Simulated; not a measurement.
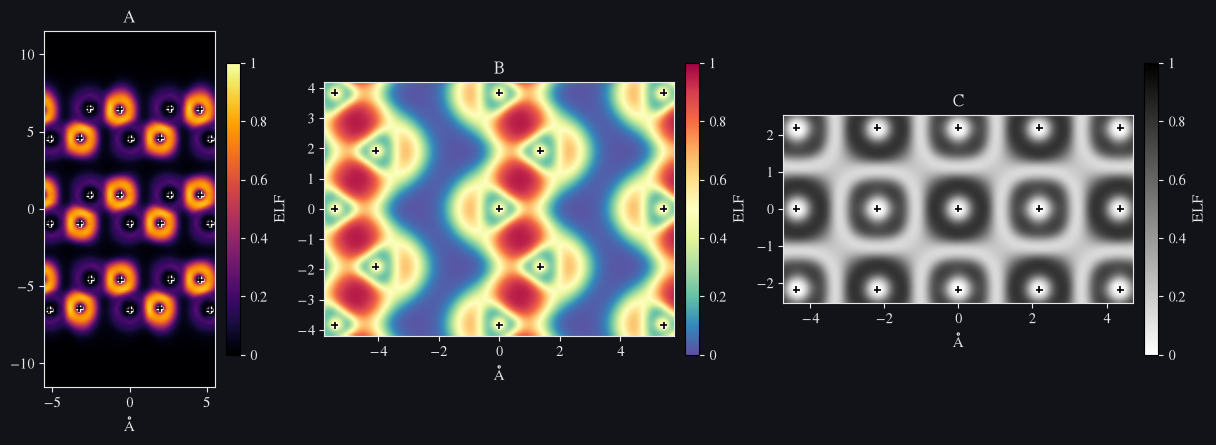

The electron localisation function of 3 systems, each on a plane through atoms (crosses mark nuclei in the plane).

Theory: DFT PBEsol, scalar-relativistic, plane waves, PAW.

System 1: GaN (slab), the (100) plane of the calculation cell, a cut from vacuum to vacuum. 

```yaml
crystal:
  lattice:
    - [3.19000, 0.00000, 0.00000]
    - [0.00000, 5.19000, 0.00000]
    - [0.00000, 0.00000, 29.73398]
  atoms:
    - { symbol: Ga, position: [0.00000, 0.02963, 0.26252] }
    - { symbol: N, position: [0.00000, 0.37527, 0.25378] }
    - { symbol: Ga, position: [0.50000, 0.49410, 0.28069] }
    - { symbol: N, position: [0.50000, 0.86978, 0.28332] }
    - { symbol: Ga, position: [0.50000, 0.00185, 0.34720] }
    - { symbol: N, position: [0.50000, 0.37604, 0.34568] }
    - { symbol: Ga, position: [0.00000, 0.49576, 0.37597] }
    - { symbol: N, position: [0.00000, 0.87371, 0.37651] }
    - { symbol: Ga, position: [0.00000, 0.99876, 0.43860] }
    - { symbol: N, position: [0.00000, 0.37484, 0.43836] }
    - { symbol: Ga, position: [0.50000, 0.49777, 0.46897] }
    - { symbol: N, position: [0.50000, 0.87448, 0.46906] }
    - { symbol: Ga, position: [0.50000, 0.99777, 0.53103] }
    - { symbol: N, position: [0.50000, 0.37448, 0.53094] }
    - { symbol: Ga, position: [0.00000, 0.49876, 0.56140] }
    - { symbol: N, position: [0.00000, 0.87484, 0.56164] }
    - { symbol: Ga, position: [0.00000, 0.99576, 0.62403] }
    - { symbol: N, position: [0.00000, 0.37371, 0.62349] }
    - { symbol: Ga, position: [0.50000, 0.50185, 0.65280] }
    - { symbol: N, position: [0.50000, 0.87604, 0.65432] }
    - { symbol: Ga, position: [0.50000, 0.99410, 0.71931] }
    - { symbol: N, position: [0.50000, 0.36978, 0.71668] }
    - { symbol: Ga, position: [0.00000, 0.52963, 0.73748] }
    - { symbol: N, position: [0.00000, 0.87527, 0.74622] }
```

System 2: Si, the (011) plane of the conventional cell. Space group Fd-3m.

System 3: TaN, the (010) plane of the conventional cell. Space group Fm-3m; a generated structure, not necessarily the stable one.

```
Ta N
1.0
     4.37583    0.00000    0.00000
     0.00000    4.37583    0.00000
     0.00000    0.00000    4.37583
Ta N
4 4
Direct
  0.00000 0.00000 0.00000
  0.50000 0.50000 0.00000
  0.50000 0.00000 0.50000
  0.00000 0.50000 0.50000
  0.50000 0.00000 0.00000
  0.00000 0.50000 0.00000
  0.00000 0.00000 0.50000
  0.50000 0.50000 0.50000
```

> Which map belongs to which system?

Panel A is system 1, GaN: the plane holds Ga and N. Ga–N (1.95 Å): the ELF peaks at about 0.90 in the valence shell of N, 0.6 Å from its nucleus, and is about 0.50 at the midpoint. Panel B is system 2, Si: the plane holds Si. Si–Si (2.35 Å): the ELF peaks at about 0.95 between the atoms (a covalent bond). Panel C is system 3, TaN: the plane holds Ta and N. Ta–N (2.19 Å): the ELF peaks at about 0.80 in the valence shell of N, 0.7 Å from its nucleus, and is about 0.15 at the midpoint: no localised pair shows between them.

Wall-clock times: PBEsol cell relaxation (2 runs, 2 atoms), 1.8 to 15 s each; PBEsol relaxation (24 atoms), 3.4 min. They ran on 4 threads of Intel Xeon Platinum 8259CL (Skylake/Cascade Lake) or Intel Xeon Platinum 8375C (Ice Lake). Launch command of the longest: `dft run input.yaml --threads 4 --pin off --max-ram 11776MiB --backend cpu --events-out ev --progress --plain --runs-dir out`. The times give a sense of scale, and aren't a controlled comparison. The hosts were shared, and the program was a development build.
